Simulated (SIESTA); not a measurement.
System: Pb, space group C2/m (No. 12).

Structure:
```
CELL_PARAMETERS angstrom
3.03861 -1.75032 0.00000
3.03861 1.75032 0.00000
-2.11546 0.00000 6.09522
ATOMIC_POSITIONS crystal
Pb 0.90851 0.90851 0.72629
Pb 0.09149 0.09149 0.27371
```

Calculation (SIESTA 5.4.2): DFT in numerical atomic orbitals with pseudopotentials, no spin polarisation; energies at scaled volumes of the given cell, shape and fractions fixed, counted from the fit's minimum, third-order Birch-Murnaghan fit. Level: PBEsol.

- k mesh: 9×9×5
- occupations: Fermi–Dirac
- smearing width: 0.05 eV
- potentials: PseudoDojo 0.4 standard, converted to PSML, two zetas on semicore shells
- program settings: basis DZP, mesh cutoff 500 Ry

Describe the result: the energy and pressure against volume. The volume takes the values 30.47, 31.12, 31.77, 32.42, 33.07, 33.71, 34.36 Å³/atom.

A third-order Birch–Murnaghan fit gives V0 = 31.32 Å³/atom, B0 = 44.6 GPa and B′ = 5.9. The energy is 3.39 meV/atom at volume 30.47 Å³/atom and 33.30 meV/atom at 34.36 Å³/atom; the lowest computed point is at volume 31.12 Å³/atom (0.19 meV/atom), in a single well. The pressure falls from 1.33 GPa at volume 30.47 Å³/atom to −3.18 GPa at 34.36 Å³/atom, and changes sign near 31.34 Å³/atom.

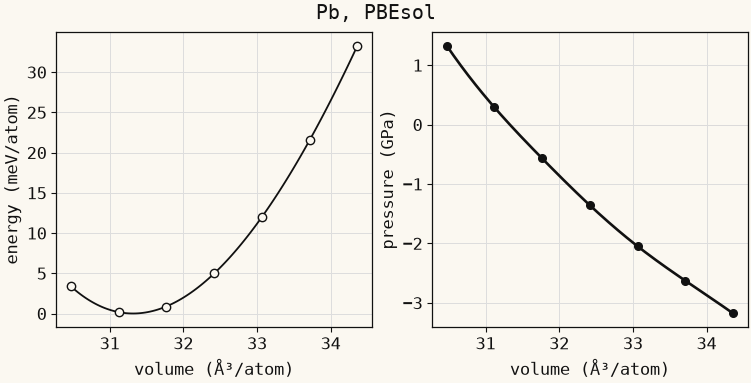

Caveats: mulliken charges mean little with such far-reaching orbitals; spin-orbit coupling left out, heavy elements; the atomic fractions, and in a volume scan the shape, are frozen while scaling, which makes layered, chain and framework solids too stiff.

Timing: the PBEsol equation of state behind this (2 atoms in its input) took 5 min (wall time) on one thread of Arm Neoverse V1. The host was shared with other jobs.
